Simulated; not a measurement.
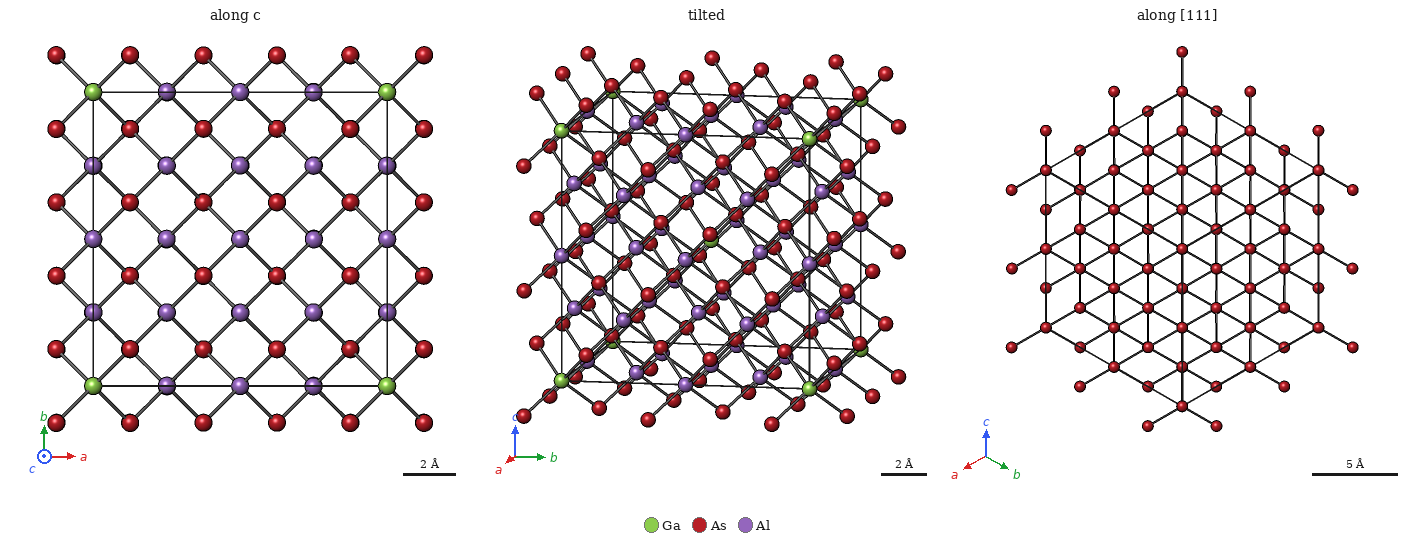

Crystal structure, ball-and-stick style, seen along the c axis, slightly off an axis and along [111]. The edges of the drawn cell (a repeat of the simulation cell) are marked. Some atoms of the next cells are drawn as well.

The composition is Al15GaAs16.

### What lies around Al?

Four As in a tetrahedral arrangement at about 2.5 Å.

### What lies around Ga?

Each Ga has four As in a tetrahedral arrangement at about 2.5 Å.

### How do the bonded atoms link up through the crystal?

The bonds build a three-dimensional framework.

Its origin is a structure listed in the Materials Project, repeated into a supercell with a point defect put in. The atoms were relaxed in a fixed cell with DFT PBE, scalar-relativistic, plane waves, PAW.

Cost: the PBE relaxation behind this (32 atoms in its input) took 3.2 min on 4 threads of Intel Xeon Platinum 8259CL (Skylake/Cascade Lake), with a peak memory of 3.1 GiB. The host was shared, and the program was a development build.
